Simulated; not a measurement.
## Ta: geometry relaxation (part 1 of 4)

Ta (slab, 24 atoms in the cell), computed with DFT PBE, scalar-relativistic, plane waves, PAW, no spin polarisation.

The structure derives from an entry of the Crystallography Open Database. The input holds or restrains some coordinates. It belongs to a series of runs on one base structure; here: flat (0 0 1) slab.

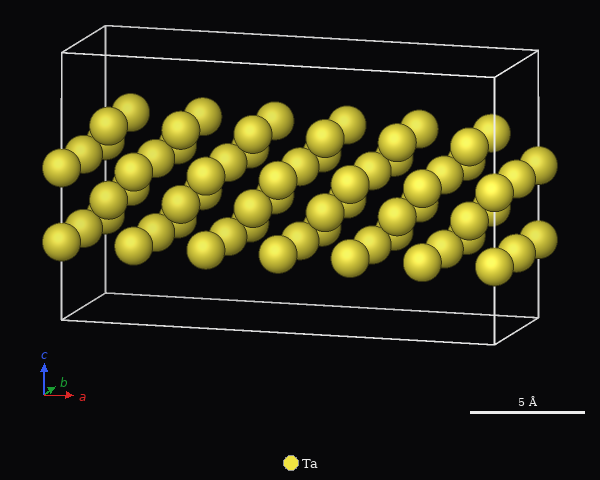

The starting structure (spheres-only view of the 1 × 2 repeat of the cell, with the vacuum cut short, seen slightly off an axis). An atom can appear more than once, as a periodic image.

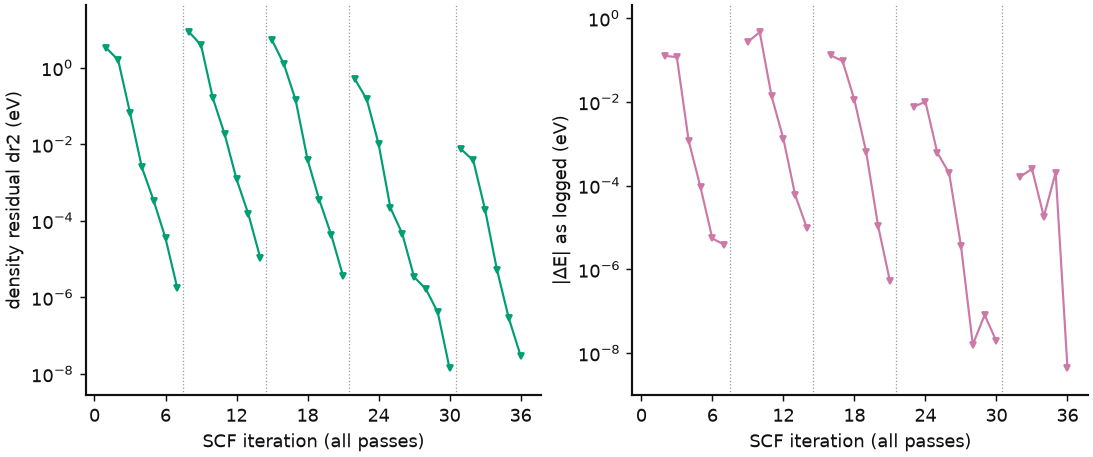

Convergence of the self-consistent field: density residual dr2 and size of the energy change against the SCF iteration. The dotted lines part the SCF passes of the relaxation: geometry steps, rejected trials and re-solves on a re-selected basis. The 5 passes take 6 to 9 iterations each, 36 in all.

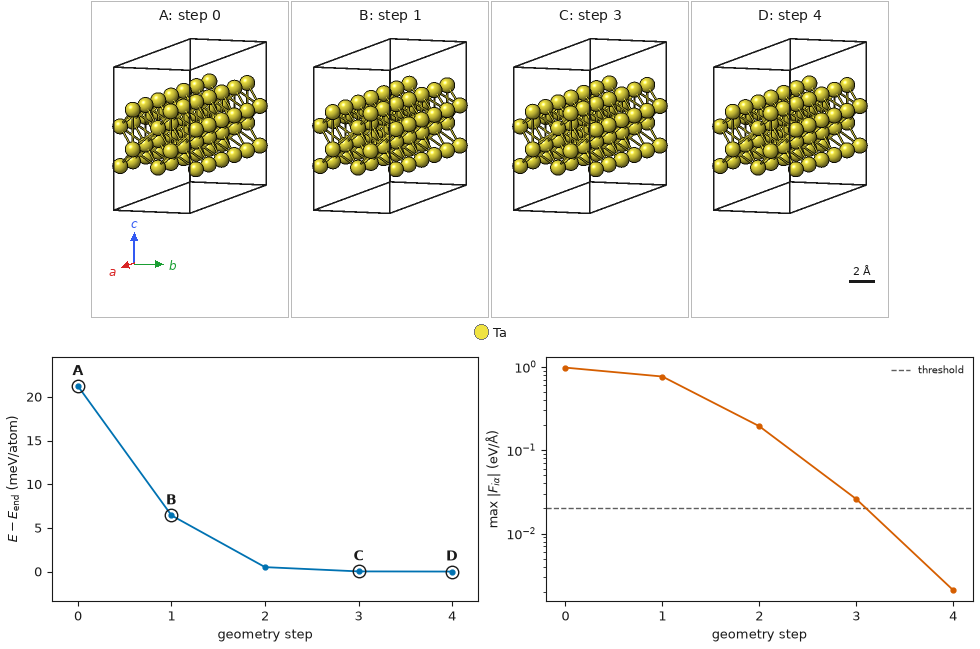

Frames of the restrained relaxation (ball-and-stick view of the 1 × 2 repeat of the cell, with the vacuum cut short (origin shifted), seen slightly off an axis) above the curves, on which the letters mark them (the first geometry is step 0 here and step 1 in the log).

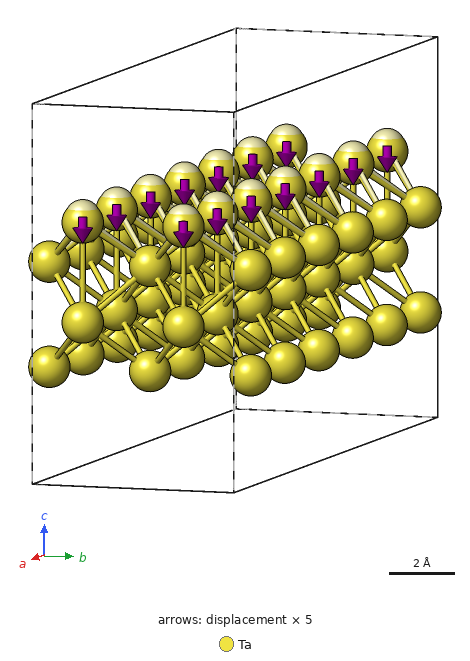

Start (faint) and end (solid) with the displacements as pink arrows, magnified 5 times (ball-and-stick view of the 1 × 2 repeat of the cell, with the vacuum cut short (origin shifted), seen slightly off an axis). The largest moves, 0.17 Å, are those of Ta14, Ta16, Ta18, Ta20, Ta22 and Ta24. The cell stays as it was. Distances before and after: Ta10–Ta22 3.319 → 3.147 Å, Ta13–Ta14 2.874 → 2.784 Å. Among the angles that change: Ta15–Ta16–Ta17 109.5° → 114.9°, Ta4–Ta16–Ta15 54.7° → 57.5°, Ta15–Ta16–Ta15 70.5° → 73.2°. Over 4 geometry steps the energy falls by 21.2 meV per atom. Largest force component left free by the constraints: 0.98 eV/Å at the start, 0.0021 eV/Å at the end. (Atoms are counted from 1 in the order of the input.)

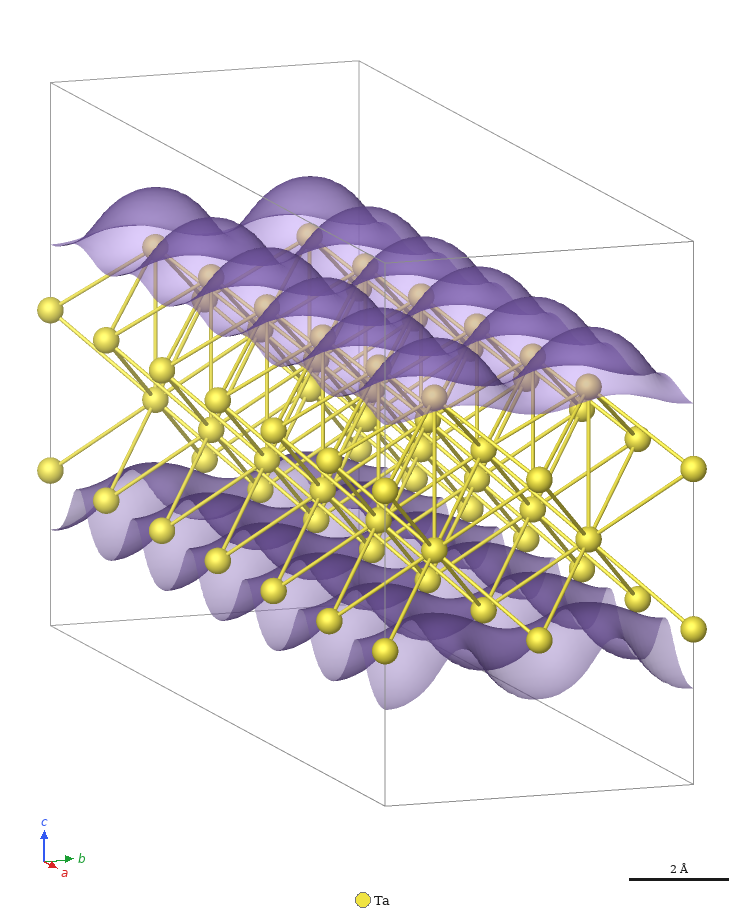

Isosurface of the valence charge density (pseudo) at 0.2 e/Å³ (purple), seen slightly off an axis. Sticks mark near contacts. At this value the density is joined into sheets; it holds about 95 % of the electrons treated as valence (semicore included). On the grid the lowest density along these lines, outside the cores, is 0.34 e/Å³ (Ta–Ta, 2.78 Å), 0.31 e/Å³ (Ta–Ta, 2.87 Å) and 0.27 e/Å³ (Ta–Ta, 3.15 Å). The fields are those of the smooth PAW valence density.

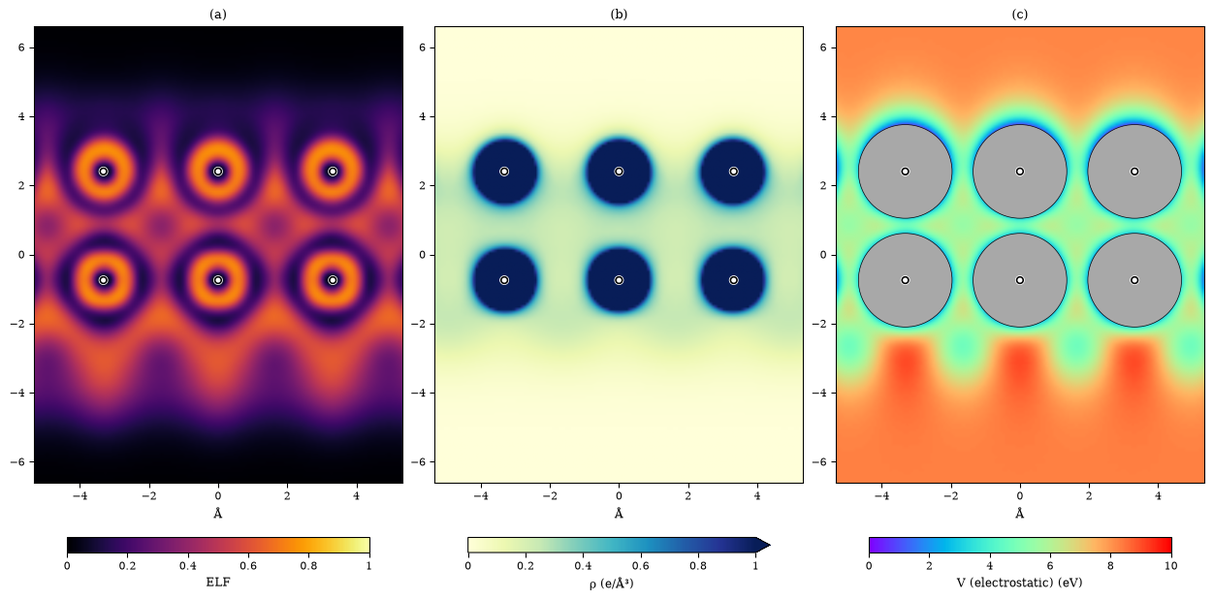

(a) electron localisation function; (b) valence charge density (pseudo); (c) electrostatic potential energy of an electron on the (100) plane of the calculation cell, a cut from vacuum to vacuum. Circles mark the nuclei in the plane (Ta). Grey discs, where drawn, cover atomic cores. The section cuts through Ta sites. Ta–Ta (3.15 Å): ρ is about 0.27 e/Å³ halfway; the ELF is about 0.40 at the midpoint, as expected for metallic bonding. The density dies away to nearly zero in the vacuum. The strong features right at Ta lie inside the PAW spheres (semicore, d or f shells) and say nothing about bonding.

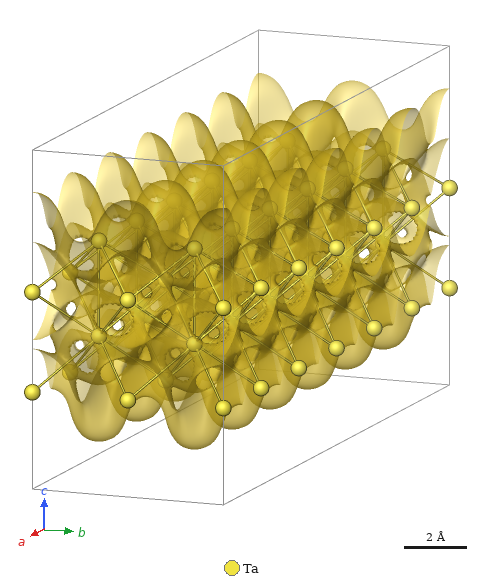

Isosurface of the ELF at 0.4 (yellow), seen slightly off an axis. Core shells and regions of very low density are left out. Sticks mark near contacts. Profiles from the grid: Ta–Ta (2.78 Å): the ELF is about 0.30 at the midpoint; no shared electron pair. Ta–Ta (2.87 Å): the ELF is about 0.35 at the midpoint, which marks nearly free electrons, as in a simple metal.

The input that produced these results follows, with the program's output.

The input
```yaml
crystal:
  lattice:
    - [19.9127378425, 0.0, 0.0]
    - [0.0, 3.3187896404, 0.0]
    - [0.0, 0.0, 18.6375792808]
  atoms:
    - { symbol: Ta, position: [0.0, 0.0, 0.080482555] }
    - { symbol: Ta, position: [0.0833333333, 0.5, 0.169517445] }
    - { symbol: Ta, position: [0.1666666667, 0.0, 0.080482555] }
    - { symbol: Ta, position: [0.25, 0.5, 0.169517445] }
    - { symbol: Ta, position: [0.3333333333, 0.0, 0.080482555] }
    - { symbol: Ta, position: [0.4166666667, 0.5, 0.169517445] }
    - { symbol: Ta, position: [0.5, 0.0, 0.080482555] }
    - { symbol: Ta, position: [0.5833333333, 0.5, 0.169517445] }
    - { symbol: Ta, position: [0.6666666667, 0.0, 0.080482555] }
    - { symbol: Ta, position: [0.75, 0.5, 0.169517445] }
    - { symbol: Ta, position: [0.8333333333, 0.0, 0.080482555] }
    - { symbol: Ta, position: [0.9166666667, 0.5, 0.169517445] }
    - { symbol: Ta, position: [0.0, 0.0, 0.2585523349] }
    - { symbol: Ta, position: [0.0833333333, 0.5, 0.3475872249] }
    - { symbol: Ta, position: [0.1666666667, 0.0, 0.2585523349] }
    - { symbol: Ta, position: [0.25, 0.5, 0.3475872249] }
    - { symbol: Ta, position: [0.3333333333, 0.0, 0.2585523349] }
    - { symbol: Ta, position: [0.4166666667, 0.5, 0.3475872249] }
    - { symbol: Ta, position: [0.5, 0.0, 0.2585523349] }
    - { symbol: Ta, position: [0.5833333333, 0.5, 0.3475872249] }
    - { symbol: Ta, position: [0.6666666667, 0.0, 0.2585523349] }
    - { symbol: Ta, position: [0.75, 0.5, 0.3475872249] }
    - { symbol: Ta, position: [0.8333333333, 0.0, 0.2585523349] }
    - { symbol: Ta, position: [0.9166666667, 0.5, 0.3475872249] }
basis:
  ecutwfc: 420
kpoints:
  mp_grid: { grid: [2, 10, 1] }
hamiltonian:
  xc: pbe
scf:
  occupations: { method: gaussian, width: 0.1 }
output:
  forces: true
  eigenvalues: true
  populations: true
  write_density: true
  write_potential: true
  elf: true
  volumetric_format: npy
relax:
  adjacent_minimum: "off"
  f_tol: 0.02
  max_steps: 45
  constraints: [{ sites: [0, 1, 2, 3, 4, 5, 6, 7, 8, 9, 10, 11] }]
efield:
  axis: 3
  dipole_correction: true
  ramp_width: 0.04
```

Launched with:
```bash
dft run input.yaml --threads 4 --pin off --max-ram 11264MiB --backend cpu --events-out ev --progress --plain --runs-dir out
```

The program's output
```
Engine: dft, x86_64-unknown-linux-gnu
Pseudopotentials: kind: paw
Pseudopotential: Ta, paw, valence charge 13, recommended cutoff 420 eV (normal), Ta.paw
Functional definition: PBE
  parameter kappa = 0.804
  parameter beta = 0.06672455060314922
  exchange = pbe_x(kappa = kappa, mu = beta*pi^2/3)
  correlation = pbe_c(beta = beta)
Crystal: 24 atoms, lattice volume = 1231.687 Å³
Basis set: ecut = 420 eV, 24159 PW (Γ), exchange–correlation on 270×48×250 points (8 copies of the dense FFT grid, shifted against one another)
Bands: 188, of which v1, the nominal top of the filled ones, is band 156 counted from 1 (155 counted from 0)
Symmetry: 24 space group operations
k-points: 12 of 20
Non-local potential: Ta, projectors of the file, l = 0: 3, l = 1: 2, l = 2: 2, l = 3: 1
PAW form: soft (Blöchl's): semilocal exchange-correlation on the pseudo side does not see the compensation charge
PAW one-centre angular grid: Ta, 590 points (default); XC on 64 Gauss nodes
Initial density: superposition of atomic densities (neutral atoms: chi_scale 0, normalization atom), corrected by the library's trained network
Initial wavefunctions: pseudopotential atomic-orbital guess
Functional: x = pbe(κ = 0.804, μ = 0.2195149727645171), c = pbe(β = 0.06672455060314922)
SCF iter   1: F=—  HF=-238350.807524 eV  |F-HF|=—  |Δ(HF+E_count)|=         —  Δρ=7.52e-3  dr2=3.29e0  ethr=1.77e-3  p=-0.000 e·Å  D=-7.97e-6 V/Å  ΔV_dip=0.00 eV  dr2_dipole=3.42e-6  V_vac-E_F(+/−)=3.94/3.93 eV  ⟨swp⟩=10.5  Hψ=10980  notcnv=0
efield: sawtooth ramp at fractional position 0.6940 (placed from the atoms, in the widest stretch of the axis that holds none; the zero of the levels goes with the place), width 0.0400; the density the first Hamiltonian is built on has a dipole p = -0.000 e·Å; the dipole correction subtracts the counter field D = -7.97e-6 V/Å, which shifts the + side's vacuum level by +0.00 eV against the − side's; the planar-averaged density in the ramp window peaks in size at 9.4e-5 e/Å³
preconditioner: auto → LDOS  [metal: Δε(μ)=0.034 eV  Ē_g=3.189 eV  σ=0.100 eV  W_gap=0.19  n_scr=214 (ndim 8)  ℏωp=11.6 eV  f_vac=0.514  D(μ)=29.63/eV (n_scr^D=170)  β→1.0]
SCF iter   2: F=—  HF=-238350.681398 eV  |F-HF|=—  |Δ(HF+E_count)|=   1.26e-1  Δρ=4.41e-3  dr2=1.60e0  ethr=1.06e-3  p=0.000 e·Å  D=5.84e-6 V/Å  ΔV_dip=-0.00 eV  dr2_dipole=1.38e-7  V_vac-E_F(+/−)=3.93/3.94 eV  ⟨swp⟩=3.2  Hψ=3719  notcnv=0  defer=154
SCF iter   3: F=—  HF=-238350.564153 eV  |F-HF|=—  |Δ(HF+E_count)|=   1.17e-1  Δρ=1.11e-3  dr2=6.73e-2  ethr=5.14e-4  p=0.000 e·Å  D=3.62e-6 V/Å  ΔV_dip=-0.00 eV  dr2_dipole=1.02e-8  V_vac-E_F(+/−)=3.97/3.97 eV  ⟨swp⟩=2.3  Hψ=3051  notcnv=0  defer=154
SCF iter   4: F=—  HF=-238350.562984 eV  |F-HF|=—  |Δ(HF+E_count)|=   1.17e-3  Δρ=2.62e-4  dr2=2.53e-3  ethr=2.16e-5  p=-0.000 e·Å  D=-3.90e-6 V/Å  ΔV_dip=0.00 eV  dr2_dipole=1.32e-7  V_vac-E_F(+/−)=3.98/3.98 eV  ⟨swp⟩=2.4  Hψ=2873  notcnv=0  defer=154
SCF iter   5: F=—  HF=-238350.562893 eV  |F-HF|=—  |Δ(HF+E_count)|=   9.07e-5  Δρ=1.27e-4  dr2=3.38e-4  ethr=8.11e-7  p=0.000 e·Å  D=6.87e-6 V/Å  ΔV_dip=-0.00 eV  dr2_dipole=4.01e-8  V_vac-E_F(+/−)=4.00/4.00 eV  ⟨swp⟩=2.5  Hψ=3044  notcnv=0  defer=152
SCF iter   6: F=—  HF=-238350.562888 eV  |F-HF|=—  |Δ(HF+E_count)|=   5.46e-6  Δρ=2.62e-5  dr2=3.52e-5  ethr=1.08e-7  p=0.000 e·Å  D=3.67e-7 V/Å  ΔV_dip=-0.00 eV  dr2_dipole=4.90e-9  V_vac-E_F(+/−)=4.01/4.01 eV  ⟨swp⟩=2.2  Hψ=2827  notcnv=0  defer=152
SCF iter   7: F=-238350.562892 eV  HF=-238350.562892 eV  |F-HF|=4.33e-8  |Δ(HF+E_count)|=   3.86e-6  Δρ=9.86e-6  dr2=1.73e-6  ethr=3.21e-9  p=0.000 e·Å  D=2.43e-6 V/Å  ΔV_dip=-0.00 eV  dr2_dipole=1.88e-8  V_vac-E_F(+/−)=4.01/4.01 eV  ⟨swp⟩=25.1  Hψ=23559  notcnv=0
SCF 1 converged in 7 iterations: F = -238350.562892 eV  dr2 = 1.73e-6
  Residual-converged pass: ⟨swp⟩=1.2  Hψ=2306  notcnv=0  max |occ|·‖R‖ = 7.0e-9 eV (tolerance 1.0e-8 eV)  dr2=1.73e-6  dr2_onsite=2.78e-8  max |Δocc| = 1.7e-10
  greatest PAW one-centre occupation: 0.999 electrons in one spin orbital (limit 2), on the Ta atom at site 11 (counted from 0), in its partial waves of l = 0
relax step   1: F+E_penalty+E_count = -238350.56289175 eV  Δ(F+E_penalty+E_count) = +0.000e0 eV  max|allowed force component| = 9.808e-1 eV/Å  Δτ_max = 0.0000 Å  (7 SCF iters, dr2 threshold 1.00e-5 eV, accepted)
Initial density: handed on by an earlier stage of this run
Initial wavefunctions: those handed on with the density
iter 1 solved again at ethr=2.57e-3 eV; its pass at ethr=3.10e-3 eV (dr2=8.02e0 eV) is discarded
```

Timing: a run of the PBE relaxation behind this (24 atoms in its input) needed 16 min of wall time on 4 threads of Intel Xeon at 2.5 GHz (Skylake/Cascade Lake), with a peak memory of 4.9 GiB. The host was shared with other jobs. The program was a development build.
